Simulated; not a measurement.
## What a change does: band-structure calculation on BBr3

System: BBr3 (8 atoms in the cell).
Method of run 1: DFT, PBE, plane waves, PAW, no spin polarisation.

The structure derives from an entry of the Crystallography Open Database. The geometry comes from this level: r2scan-rvv10. Text and figures count atoms from 1; the logs count them from 0 in places.

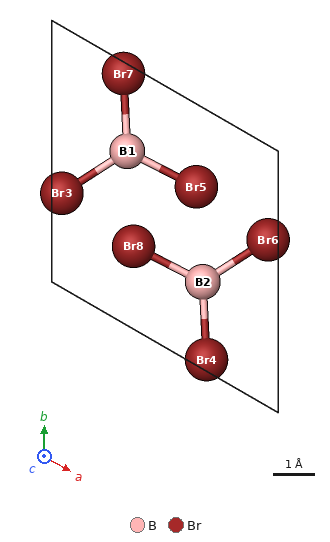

Fig. 1: The input geometry (ball-and-stick view of the cell of the calculation, along the c axis; atoms are numbered from 1 in the order of the input). An atom can appear more than once, as a periodic image.

## Input file, run 1
```yaml
crystal:
  lattice:
    - [6.3866919842, 0.0, 0.0]
    - [-3.1933459921, 5.5310375045, 0.0]
    - [0.0, 0.0, 6.7265530255]
  atoms:
    - { symbol: B, position: [0.3333333333, 0.6666666667, 0.25] }
    - { symbol: B, position: [0.6666666667, 0.3333333333, 0.75] }
    - { symbol: Br, position: [0.0444960814, 0.361179058, 0.25] }
    - { symbol: Br, position: [0.6833170233, 0.0444960814, 0.75] }
    - { symbol: Br, position: [0.638820942, 0.6833170233, 0.25] }
    - { symbol: Br, position: [0.9555039186, 0.638820942, 0.75] }
    - { symbol: Br, position: [0.3166829767, 0.9555039186, 0.25] }
    - { symbol: Br, position: [0.361179058, 0.3166829767, 0.75] }
kpoints:
  mp_grid: { grid: [6, 6, 4] }
  band_path:
    path:
      - [0.0, 0.0, 0.0]
      - [0.5, 0.0, 0.0]
      - [0.3333333333, 0.3333333333, 0.0]
      - [0.0, 0.0, 0.5]
      - [0.5, 0.0, 0.5]
      - [0.3333333333, 0.3333333333, 0.5]
      - [0.3125, 0.333333, 0.0]
      - [0.0, 0.0, 0.208333]
      - [0.0, -0.5, 0.25]
    npoints: 1
hamiltonian:
  xc: pbe
scf:
  occupations: { method: fixed }
  n_extra_bands: 6
output:
  forces: true
  stress: true
  eigenvalues: true
```

Command:
```bash
dft run input.yaml --threads 2 --pin off --max-ram 3686MiB --backend cpu --events-out ev --progress --plain --runs-dir out
```

Hardware: 2 threads of Arm Neoverse V1, 24 GiB of memory available, shared host.

## Output, shortened to warnings, some set-up lines, iterations and results (run 1)
```
Basis set: ecut = 420 eV, 4679 PW (Γ), exchange–correlation on 90×90×90 points (8 copies of the dense FFT grid, shifted against one another)
Symmetry: 12 space group operations
k-points: 24 of 144
Initial density: superposition of atomic densities (neutral atoms: chi_scale 0, normalization atom), corrected by the library's trained network
[...]
SCF iter   1: F=—  HF=-17014.837498 eV  |F-HF|=—  |Δ(HF+E_count)|=         —  Δρ=8.12e-4  dr2=6.52e-4  ethr=1.77e-3  ⟨swp⟩=6.0  Hψ=3458  notcnv=0  defer=96
SCF iter   2: F=—  HF=-17014.838107 eV  |F-HF|=—  |Δ(HF+E_count)|=   6.08e-4  Δρ=4.64e-4  dr2=2.66e-4  ethr=1.36e-6  ⟨swp⟩=3.3  Hψ=2003  notcnv=0  defer=96
SCF iter   3: F=—  HF=-17014.838484 eV  |F-HF|=—  |Δ(HF+E_count)|=   3.78e-4  Δρ=1.64e-4  dr2=1.25e-4  ethr=5.55e-7  ⟨swp⟩=2.0  Hψ=1255  notcnv=0  defer=96
SCF iter   4: F=—  HF=-17014.838465 eV  |F-HF|=—  |Δ(HF+E_count)|=   1.98e-5  Δρ=4.74e-5  dr2=9.11e-6  ethr=2.61e-7  ⟨swp⟩=2.8  Hψ=1105  notcnv=0  defer=96
SCF iter   5: F=—  HF=-17014.838396 eV  |F-HF|=—  |Δ(HF+E_count)|=   6.86e-5  Δρ=8.55e-6  dr2=2.86e-7  ethr=1.90e-8  ⟨swp⟩=2.6  Hψ=1312  notcnv=0  defer=93
SCF iter   6: F=-17014.838396 eV  HF=-17014.838396 eV  |F-HF|=4.53e-9  |Δ(HF+E_count)|=   2.99e-7  Δρ=2.09e-6  dr2=1.60e-8  ethr=2.08e-10  ⟨swp⟩=15.3  Hψ=4814  notcnv=0
SCF 1 converged in 6 iterations: F = -17014.838396 eV  dr2 = 1.60e-8
NSCF: frozen V_eff on 9 k-points
SCF converged after 6 iterations
Free energy (F): -17014.838396 eV
Harris-Foulkes:  -17014.838396 eV  (|F-HF|=4.53e-9)
Internal energy: -17014.838396 eV  (E = F + TS)
E sigma→0 (E₀):  -17014.838396 eV
Fermi energy:    1.033068 eV
--- Per-component energies (eV) ---
  E_band       = -200.924583
  E_kinetic    = 887.746204
  E_local      = -1666.201159  (includes V_loc(G=0)·N_el)
  E_nonlocal   = 447.897902
  E_hartree    = 447.432099
  E_xc         = -1645.268517
  E_vxc        = -689.634788  (∫ρ·V_xc dr)
  E_paw        = -13637.793006  (= ΣΔE_a)
  E_vpaw       = -75.595662  (= ΣTr[D̂ρ^β])
  E_aug_tail   = -0.000005  (compensation charges beyond the density's cutoff)
  E_ewald      = -1848.651914
  E_smearing   = -0.000000  (= −TS)
  E_closure    = -0.000000  (closes the sum)
  Σ components = -17014.838396   (vs F -17014.838396, Δ=0.00e0)
--- Forces (eV/Å), atoms counted from 1 ---
  atom   1  B      0.00000000     0.00000000     0.00000000
  atom   2  B     -0.00000000    -0.00000000     0.00000000
  atom   3  Br    -0.02511570    -0.07254196     0.00000000
  atom   4  Br     0.05026533    -0.05802182     0.00000000
  atom   5  Br     0.07538103     0.01452015     0.00000000
  atom   6  Br     0.02511570     0.07254196     0.00000000
  atom   7  Br    -0.05026533     0.05802182     0.00000000
  atom   8  Br    -0.07538103    -0.01452015     0.00000000
  max |Σ_I F_I| component: 2.08e-17 eV/Å
--- Stress (GPa, compression-positive) ---
        1.746162       0.000000       0.000000
       -0.000000       1.746162       0.000000
        0.000000       0.000000       1.533973
  P = ⅓ Tr σ = 1.6754 GPa (16.754 kbar)
```

Run 2 used a changed input.

## The two runs side by side

```csv
quantity,run 1,run 2
outcome,converged,converged
free energy per atom (eV),−2126.8548,−2134.3625
gap on the mesh (eV),3.56,4.03
pressure (GPa),1.68,0.62
largest force (eV/Å),0.077,0.041
SCF iterations,6,6
irreducible k-points,24,24
plane waves at Γ,4679,6019
wall time (shared host),7.2 s,17 s
```

Which change of the input explains these differences?

The change (lines with − go, lines with + come):
```diff
-  xc: pbe
+  xc: r2scan
```

The total energies belong to different methods, so their difference says nothing on which is more stable or more accurate. The gap on the mesh goes from 3.56 to 4.03 eV. The pressure goes from 1.68 to 0.62 GPa. The largest force goes from 0.077 to 0.041 eV/Å. The functional changes from PBE to r2SCAN. The number of SCF iterations is the same. The default cutoff goes from 420 to 500 eV with the change. The plane waves at Γ go from 4679 to 6019. On the same kind of shared host run 2 took about 2.4 times as long.

## Output, shortened to warnings, some set-up lines, iterations and results (run 2)
```
Basis set: ecut = 500 eV, 6019 PW (Γ), exchange–correlation on 192×192×200 points (64 copies of the dense FFT grid, shifted against one another)
Symmetry: 12 space group operations
k-points: 24 of 144
Initial density: superposition of atomic densities (neutral atoms: chi_scale 0, normalization atom), corrected by the library's trained network
[...]
SCF iter   1: F=—  HF=-17074.853139 eV  |F-HF|=—  |Δ(HF+E_count)|=         —  Δρ=4.75e-3  dr2=1.11e-1  dr2_τ=1.70e-1  ethr=1.77e-3  ⟨swp⟩=6.1  Hψ=3444  notcnv=0  defer=96
SCF iter   2: F=—  HF=-17074.898933 eV  |F-HF|=—  |Δ(HF+E_count)|=   4.58e-2  Δρ=1.51e-3  dr2=4.91e-3  dr2_τ=9.30e-4  ethr=2.32e-4  ⟨swp⟩=2.0  Hψ=1341  notcnv=0  defer=96
SCF iter   3: F=—  HF=-17074.899552 eV  |F-HF|=—  |Δ(HF+E_count)|=   6.19e-4  Δρ=5.91e-4  dr2=4.47e-4  dr2_τ=1.63e-5  ethr=1.02e-5  ⟨swp⟩=2.1  Hψ=1160  notcnv=0  defer=96
SCF iter   4: F=—  HF=-17074.899721 eV  |F-HF|=—  |Δ(HF+E_count)|=   1.69e-4  Δρ=7.65e-5  dr2=7.84e-6  dr2_τ=1.07e-6  ethr=9.30e-7  ⟨swp⟩=2.0  Hψ=1288  notcnv=0  defer=96
SCF iter   5: F=—  HF=-17074.899656 eV  |F-HF|=—  |Δ(HF+E_count)|=   6.47e-5  Δρ=9.65e-6  dr2=2.97e-7  dr2_τ=6.26e-8  ethr=1.63e-8  ⟨swp⟩=2.4  Hψ=1248  notcnv=0  defer=93
SCF iter   6: F=-17074.899657 eV  HF=-17074.899657 eV  |F-HF|=2.30e-8  |Δ(HF+E_count)|=   2.39e-7  Δρ=2.95e-6  dr2=2.36e-8  dr2_τ=7.53e-10  ethr=2.08e-10  ⟨swp⟩=15.6  Hψ=4885 …
SCF 1 converged in 6 iterations: F = -17074.899657 eV  dr2 = 2.36e-8
NSCF: frozen V_eff on 9 k-points
SCF converged after 6 iterations
Free energy (F): -17074.899657 eV
Harris-Foulkes:  -17074.899657 eV  (|F-HF|=2.30e-8)
Internal energy: -17074.899657 eV  (E = F + TS)
E sigma→0 (E₀):  -17074.899657 eV
Fermi energy:    0.638073 eV
--- Per-component energies (eV) ---
  E_band       = -228.123231
  E_kinetic    = 889.451516
  E_local      = -1663.793768  (includes V_loc(G=0)·N_el)
  E_nonlocal   = 444.975509
  E_hartree    = 447.102289
  E_xc         = -1561.093018
  E_vxc        = -762.007489  (∫ρ·V_xc dr)
  E_paw        = -13781.904221  (= ΣΔE_a)
  E_vpaw       = -70.117234  (= ΣTr[D̂ρ^β])
  E_aug_tail   = -0.000003  (compensation charges beyond the density's cutoff)
  E_vtau       = 39.164990  (kinetic-family band-sum trace: ∫τ·v_τ [+ j·A + Jᵃ·Aᵃ] dr)
  E_ewald      = -1848.651914
  E_core_change = -0.986046  (= ΣΔE_core)
  E_smearing   = -0.000000  (= −TS)
  E_closure    = 0.000000  (closes the sum)
  Σ components = -17074.899657   (vs F -17074.899657, Δ=0.00e0)
--- Forces (eV/Å), atoms counted from 1 ---
  atom   1  B      0.00000000     0.00000000     0.00000000
  atom   2  B     -0.00000000    -0.00000000     0.00000000
  atom   3  Br     0.02058141     0.03581698     0.00000000
  atom   4  Br    -0.02072771     0.03573251     0.00000000
  atom   5  Br    -0.04130912    -0.00008447     0.00000000
  atom   6  Br    -0.02058141    -0.03581698     0.00000000
  atom   7  Br     0.02072771    -0.03573251     0.00000000
  atom   8  Br     0.04130912     0.00008447     0.00000000
  max |Σ_I F_I| component: 2.54e-17 eV/Å
--- Stress (GPa, compression-positive) ---
        0.565673      -0.000000       0.000000
        0.000000       0.565673       0.000000
        0.000000       0.000000       0.719735
  P = ⅓ Tr σ = 0.6170 GPa (6.170 kbar)
```
